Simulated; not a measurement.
**Run report: WSe₂, band-structure calculation (part 1 of 2)**

System: WSe₂ (6 atoms in the cell).
Method: DFT, r2SCAN, plane waves, PAW, no spin polarisation.

The structure derives from a Materials Project entry. The geometry comes from this level: r2scan-rvv10 (a point of a series of strains). It belongs to a series of runs on one base structure; here: hydrostatic strain +1.9%. Figures and captions count atoms from 1; the log counts them from 0 in places.

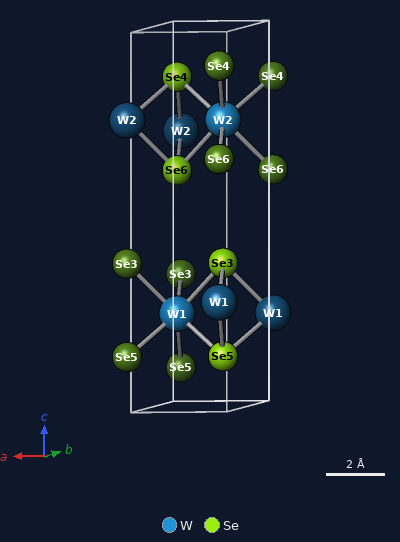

*The structure (ball-and-stick view of the cell of the calculation, seen at an oblique angle; neighbours outside the cell are drawn fainter; atoms are numbered from 1 in the order of the input).*

Near neighbours in the crystal (not all of them lie inside the picture): W has 6 Se at 2.55 Å; Se has 3 W at 2.55 Å.

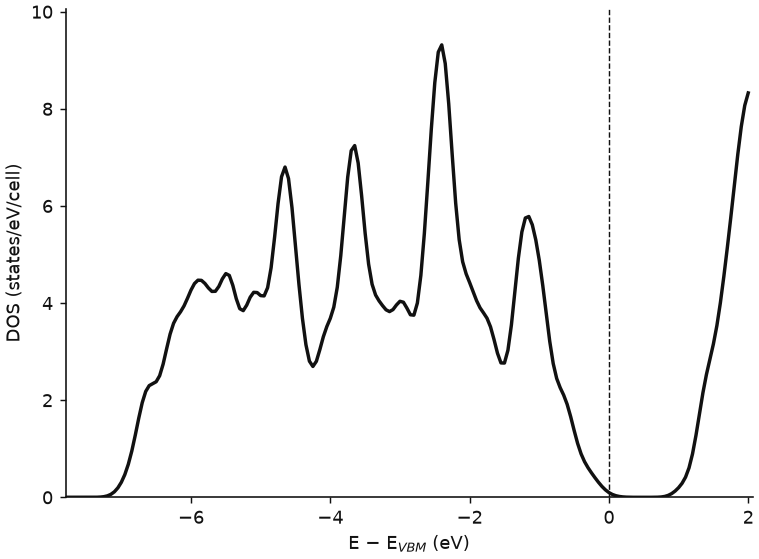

*Density of states (the curve is built from the levels of the k mesh with Gaussians 0.3 eV wide, which also blur the band edges), with energies from the valence-band top.*

There is a gap of 1.07 eV on the k-point mesh. The curves stop near 2.0 eV above the Fermi level, where the computed bands end. Small ripples come from the finite k-point mesh.

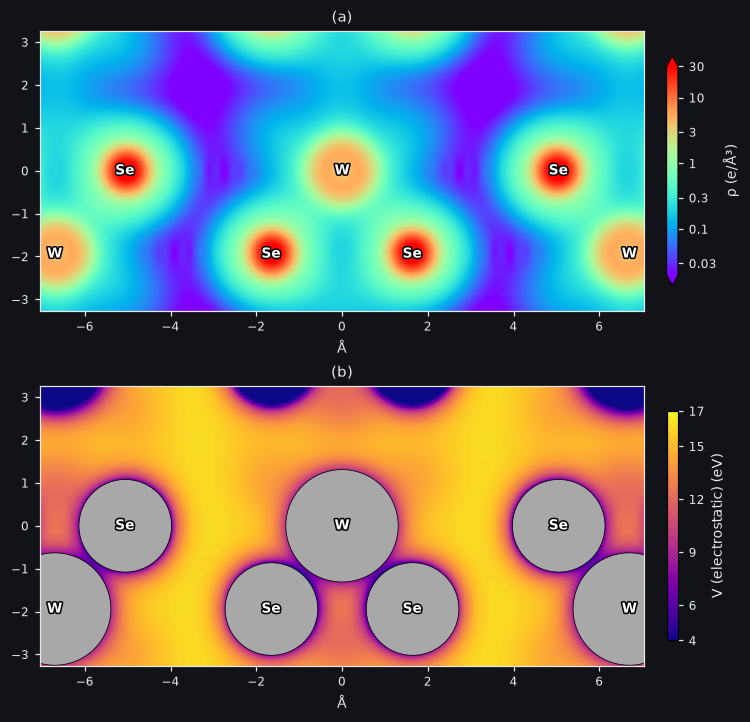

*(a) valence electron density; (b) electrostatic potential energy of an electron on the (110) plane of the conventional cell. Grey discs, where drawn, cover atomic cores.*

Atoms in the plane: W and Se. W–Se (2.55 Å): the density is about 0.55 e/Å³ at the midpoint. Away from the nuclei the density in this plane falls to 0.01 e/Å³ at its lowest. Outside the cores the potential energy rises away from the atoms and is highest about 1.9 Å from the nearest atoms; outside the discs it spans about 11 eV, and its zero is arbitrary. The fields are those of the smooth PAW valence density.

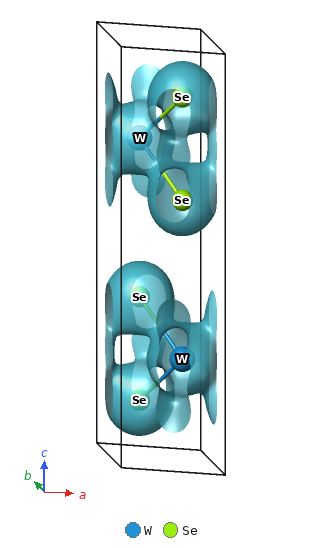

*Isosurface of the valence electron density at 0.4 e/Å³ (cyan), seen slightly off an axis. Sticks mark near contacts. The outline is the cell set on symmetry axes.*

At this value the density is joined into sheets; it holds about 85 % of the electrons treated as valence (semicore included). On the grid the lowest density along these lines, outside the cores, is 0.55 e/Å³ (W–Se, 2.55 Å).

These pictures come from the run below.

**Input**
```yaml
crystal:
  lattice:
    - [3.3630926442, 0.0, 0.0]
    - [-1.6815463221, 2.9125236652, 0.0]
    - [0.0, 0.0, 13.4021714208]
  atoms:
    - { symbol: W, position: [0.6666666667, 0.3333333333, 0.2500252499] }
    - { symbol: W, position: [0.3333333333, 0.6666666667, 0.7499747501] }
    - { symbol: Se, position: [0.3333333333, 0.6666666667, 0.372835517] }
    - { symbol: Se, position: [0.6666666667, 0.3333333333, 0.8727850207] }
    - { symbol: Se, position: [0.3333333333, 0.6666666667, 0.1272149793] }
    - { symbol: Se, position: [0.6666666667, 0.3333333333, 0.627164483] }
kpoints:
  mp_grid: { grid: [12, 12, 2] }
  band_path:
    path:
      - [0.0, 0.0, 0.0]
      - [0.5, 0.0, 0.0]
      - [0.3333333333, 0.3333333333, 0.0]
      - [0.0, 0.0, 0.5]
      - [0.5, 0.0, 0.5]
      - [0.3333333333, 0.3333333333, 0.5]
    npoints: 1
hamiltonian:
  xc: r2scan
scf:
  occupations: { method: fixed }
  n_extra_bands: 5
output:
  forces: true
  stress: true
  eigenvalues: true
  write_density: true
  write_potential: true
  elf: true
  volumetric_format: npy
```

Launch command:
```bash
dft run input.yaml --threads 4 --pin off --max-ram 5529MiB --backend cpu --events-out ev --progress --plain --runs-dir out
```

**Log**
```
scf.n_extra_bands = 5 over 46 filled bands (N_el = 92.0): the run solves 51 bands
Engine: dft, aarch64-unknown-linux-gnu
Pseudopotentials: kind: paw
Pseudopotential: W, paw, valence charge 14, recommended cutoff 500 eV (meta_gga), W.paw
Pseudopotential: Se, paw, valence charge 16, recommended cutoff 500 eV (meta_gga), Se.paw
Functional definition: r2SCAN
  parameter k0 = 0.174
  parameter k1 = 0.065
  parameter a1 = 4.9479
  exchange = r2scan_x(k0 = k0, k1 = k1, a1 = a1)
  correlation = r2scan_c
Crystal: 6 atoms, lattice volume = 131.275 Å³
Basis set: ecut = 500 eV, 3337 PW (Γ), exchange–correlation on 100×100×400 points (64 copies of the dense FFT grid, shifted against one another)
Bands: 51, of which v1, the nominal top of the filled ones, is band 46 counted from 1 (45 counted from 0)
Symmetry: 12 space group operations
Space group: P-3m1 (ITA 164), of the structure as read, at distance tolerance 5.1e-5 Å
k-points: 38 of 288
Non-local potential: W, projectors of the file, l = 0: 3, l = 1: 2, l = 2: 2, l = 3: 1
Non-local potential: Se, projectors of the file, l = 0: 2, l = 1: 2, l = 2: 3, l = 3: 1
PAW form: soft (Blöchl's): semilocal exchange-correlation on the pseudo side does not see the compensation charge
PAW frozen core: W, regenerated for the run's functional (the file was generated under x = pbe(κ = 0.804, μ = 0.2195149727645171), c = pbe(β = 0.06672455060314922))
PAW frozen core: Se, regenerated for the run's functional (the file was generated under x = pbe(κ = 0.804, μ = 0.2195149727645171), c = pbe(β = 0.06672455060314922))
PAW one-centre angular grid: W, 590 points (default); XC on 160 Gauss nodes
PAW one-centre angular grid: Se, 590 points (default); XC on 160 Gauss nodes
Initial density: superposition of atomic densities (neutral atoms: chi_scale 0, normalization atom), corrected by the library's trained network
Initial wavefunctions: pseudopotential atomic-orbital guess
Functional: x = r2scan, c = r2scan; τ floored in thin density (d = 2e-4 eV/Å³)
SCF iter   1: F=—  HF=-42710.620175 eV  |F-HF|=—  |Δ(HF+E_count)|=         —  Δρ=5.39e-3  dr2=2.97e-2  dr2_τ=8.06e-2  ethr=1.77e-3  ⟨swp⟩=5.0  Hψ=6266  notcnv=0  defer=95
preconditioner: auto → Resta (q_TF=auto, 2.571 Å⁻¹)  ε∞=6.8  [insulator: Δε(μ)=1.113 eV  Ē_g=8.085 eV  n_scr=40 (ndim 8)  ℏωp=19.4 eV  f_vac=0.102  ε∞_Penn≈6.8]
SCF iter   2: F=—  HF=-42710.732515 eV  |F-HF|=—  |Δ(HF+E_count)|=   1.12e-1  Δρ=3.55e-3  dr2=8.56e-3  dr2_τ=1.07e-3  ethr=3.23e-5  ⟨swp⟩=2.9  Hψ=4181  notcnv=0  defer=109
SCF iter   3: F=—  HF=-42710.740499 eV  |F-HF|=—  |Δ(HF+E_count)|=   7.98e-3  Δρ=1.34e-3  dr2=1.33e-3  dr2_τ=9.69e-5  ethr=9.30e-6  ⟨swp⟩=2.0  Hψ=2514  notcnv=0  defer=112
SCF iter   4: F=—  HF=-42710.741768 eV  |F-HF|=—  |Δ(HF+E_count)|=   1.27e-3  Δρ=1.58e-4  dr2=2.55e-5  dr2_τ=3.95e-6  ethr=1.45e-6  ⟨swp⟩=2.0  Hψ=2894  notcnv=0  defer=112
SCF iter   5: F=—  HF=-42710.741779 eV  |F-HF|=—  |Δ(HF+E_count)|=   1.13e-5  Δρ=5.24e-5  dr2=5.59e-6  dr2_τ=4.71e-7  ethr=2.77e-8  ⟨swp⟩=2.0  Hψ=3577  notcnv=0  defer=39
SCF iter   6: F=—  HF=-42710.741782 eV  |F-HF|=—  |Δ(HF+E_count)|=   2.79e-6  Δρ=1.63e-5  dr2=5.34e-7  dr2_τ=1.41e-8  ethr=6.08e-9  ⟨swp⟩=2.0  Hψ=2588  notcnv=0  defer=42
SCF iter   7: F=-42710.741782 eV  HF=-42710.741782 eV  |F-HF|=8.15e-9  |Δ(HF+E_count)|=   2.88e-7  Δρ=4.86e-6  dr2=4.78e-8  dr2_τ=1.70e-9  ethr=1.09e-10  ⟨swp⟩=14.9  Hψ=16234  notcnv=0
SCF 1 converged in 7 iterations: F = -42710.741782 eV  dr2 = 4.78e-8
  greatest PAW one-centre occupation: 1.000 electrons in one spin orbital (limit 2), on the Se atom at site 4 (counted from 0), in its partial waves of l = 2
NSCF: frozen V_eff on 6 k-points
SCF converged after 7 iterations
Free energy (F): -42710.741782 eV
Harris-Foulkes:  -42710.741782 eV  (|F-HF|=8.15e-9)
Internal energy: -42710.741782 eV  (E = F + TS)
E sigma→0 (E₀):  -42710.741782 eV
Fermi energy:    11.513121 eV
--- Per-component energies (eV) ---
  E_band       = -1885.972538
  E_kinetic    = 1376.637609
  E_local      = -12417.219682  (includes V_loc(G=0)·N_el)
  E_nonlocal   = -2376.260160
  E_hartree    = 5933.675334
  E_xc         = -891.293600
  E_vxc        = -942.709771  (∫ρ·V_xc dr)
  E_paw        = -24887.648494  (= ΣΔE_a)
  E_vpaw       = 558.729066  (= ΣTr[D̂ρ^β])
  E_aug_tail   = -0.000946  (compensation charges beyond the density's cutoff)
  E_vtau       = 47.497352  (kinetic-family band-sum trace: ∫τ·v_τ [+ j·A + Jᵃ·Aᵃ] dr)
  E_ewald      = -9440.396865
  E_core_change = -8.234979  (= ΣΔE_core)
  E_smearing   = -0.000000  (= −TS)
  E_closure    = 0.000000  (closes the sum)
  Σ components = -42710.741782   (vs F -42710.741782, Δ=0.00e0)
--- Forces (eV/Å), atoms counted from 1 ---
  atom   1  W     -0.00000000     0.00000000    -0.00006847
  atom   2  W      0.00000000    -0.00000000     0.00006847
  atom   3  Se     0.00000000    -0.00000000    -0.03569700
  atom   4  Se    -0.00000000     0.00000000    -0.03540706
  atom   5  Se    -0.00000000    -0.00000000     0.03540706
  atom   6  Se    -0.00000000     0.00000000     0.03569700
  max |Σ_I F_I| component: 6.94e-18 eV/Å
--- Stress (GPa, compression-positive) ---
       -3.162270       0.000000      -0.000000
        0.000000      -3.162270       0.000000
       -0.000000       0.000000       0.127544
  P = ⅓ Tr σ = -2.0657 GPa (-20.657 kbar)
--- Band table (eV; the first three rows and the last of 38) ---
  k-point 0: bands = ["-64.8410", "-64.8410", "-37.2442", "-37.2442", "-37.2441", "-37.2441", "-37.2434", "-37.2434", "-37.2434", "-37.2434", "-37.2111", "-37.2111", "-37.2110", "-37.2110", "-37.2096", "-37.2096", "-37.2095", "-37.2095", "-37.1963", "-37.1962", "-37.1934", "-37.1933", "-28.4334", "-28.4334", "-28.3720", "-28.3720", "-28.3720", "-28.3720", "-4.1993", "-4.0550", "-2.8808", "-2.6275", "4.4627", "5.2662", "8.2056", "8.4821", "8.4821", "8.4936", "8.4936", "9.6193", "9.6193", "9.6530", "9.6530", "10.1755", "10.6690", "11.5131", "14.0739", "14.0739", "14.1018", "14.1018", "14.2331"]
  k-point 1: bands = ["-64.8410", "-64.8410", "-37.2441", "-37.2441", "-37.2441", "-37.2441", "-37.2434", "-37.2434", "-37.2434", "-37.2434", "-37.2111", "-37.2111", "-37.2111", "-37.2111", "-37.2096", "-37.2096", "-37.2096", "-37.2096", "-37.1963", "-37.1962", "-37.1933", "-37.1933", "-28.4334", "-28.4334", "-28.3720", "-28.3720", "-28.3720", "-28.3720", "-4.1330", "-4.1328", "-2.7496", "-2.7493", "4.8136", "4.8143", "8.4878", "8.4878", "8.4878", "8.4878", "9.0312", "9.0322", "9.6362", "9.6362", "9.6362", "9.6362", "11.2942", "11.2948", "14.0817", "14.0817", "14.0817", "14.0817", "14.3027"]
```

The r2SCAN single point behind this (6 atoms in its input) took 11 s on 4 threads of Arm Neoverse V1, with a peak memory of 0.83 GiB. The host was shared with other jobs. The program was a development build.
